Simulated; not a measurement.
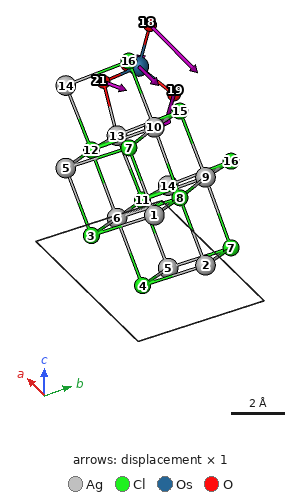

A constrained relaxation of a slab of composition Ag8OsCl8O4 (cut from the Fm-3m phase). The starting structure is drawn; purple arrows show the displacements, at their true length.

Style: ball-and-stick. Shown: the cell of the calculation, outlined in the plane, without the vacuum (origin shifted), from a free direction.

Case: 1 OsO4 a cell, upright, over a hollow Ag-Cl site. The slab is the (1 1 0) face of AgCl with OsO4 on it. 8 atoms are held fixed.

Level of theory: DFT PBE+D3(BJ), scalar-relativistic, plane waves, PAW. Settings: plane-wave cutoff 420 eV; k-point mesh 2 × 3 × 1; occupations gaussian; smearing width 0.05 eV; no spin polarisation; dipole correction; atoms relaxed in a fixed cell; force threshold 0.04 eV/Å; at most 100 steps.

Which element moves most?

Answer. Oxygen: up to 2.59 Å, against 1.12 Å for osmium.

What happened in the run?

Answer. The energy falls by 0.313 eV per cell of the calculation in 22 accepted moves (25 points after the start). Largest force component left free by the constraints: 0.61 eV/Å at the start, 0.0043 eV/Å at the end. The line search rejected the trial step at point 23 of the run, counted from 0. 2 steps only repeated the SCF at the same geometry. The forces were under the threshold at step 15 (counted from 0), but the run went on from there. The atom that moves furthest is an O atom (2.59 Å at 56° to the normal (−c side)). Largest moves by element: O 2.59 Å, Os 1.12 Å, Ag 0.11 Å, Cl 0.06 Å. The lattice vectors keep their values. Near-neighbour distances that change, for instance: Ag–O 3.507 → 2.370 Å, Ag–O 2.625 → 2.368 Å, Ag–Cl 2.762 → 2.696 Å, Ag–Cl 2.762 → 2.822 Å. New near contacts form, among them: Ag–O (3.51 → 2.37 Å). Bond angles that change, for instance: Cl–Ag–O 74.7° → 93.3°, Ag–O–Os 115.3° → 133.8°, Cl–Ag–O 129.1° → 147.1°. The run took 12 min on 4 threads of Arm Neoverse V1, on a shared host, peak memory 2.7 GiB.

Limits of the set-up: the periodic images lie only 5.5 Å apart, so the values are limited by the cell's size.
